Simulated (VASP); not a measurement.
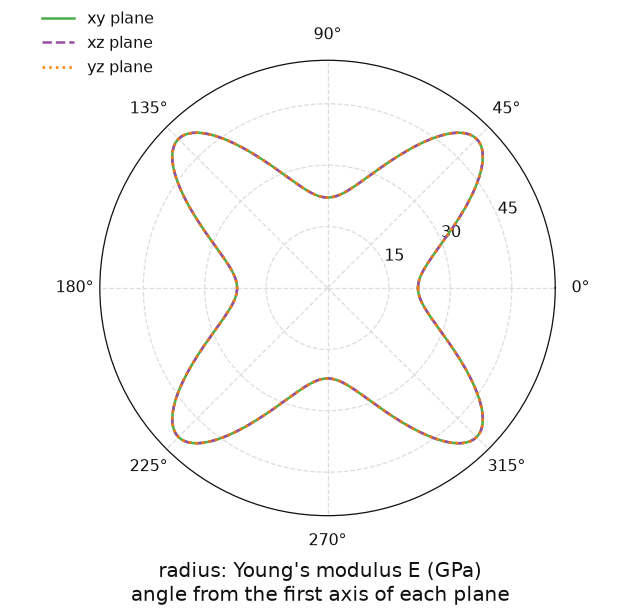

The picture above shows the Young's modulus as a function of direction in the xy, xz and yz planes.

Computed with VASP 6.6.1: plane-wave DFT, no spin polarisation; elastic constants in Voigt order on the axes of the given cell. Level: PBE.

### For which of these solids was it computed?
A. AlN, P6_3mc (No. 186), 10.6 Å³/atom
B. TaN, P6_3/mmc (No. 194), 10.9 Å³/atom
C. CuCl, P6_3mc (No. 186), 20.0 Å³/atom
D. CuO, F-43m (No. 216), 11.6 Å³/atom

D, CuO: E along x, y, z: 22.1, 22.1, 22.1 GPa. The others give: CuCl, E along x, y, z: 29.9, 29.9, 48.7 GPa; AlN, E along x, y, z: 318, 318, 318 GPa; TaN, E along x, y, z: 357, 357, 767 GPa.

Cost: 4 timed runs behind this (PBE elastic-constant; inputs of 2 to 4 atoms) took 7.4 to 15 min of wall time each, on one MPI rank of various AMD EPYC and Intel Xeon processors. The hosts were shared with other jobs.
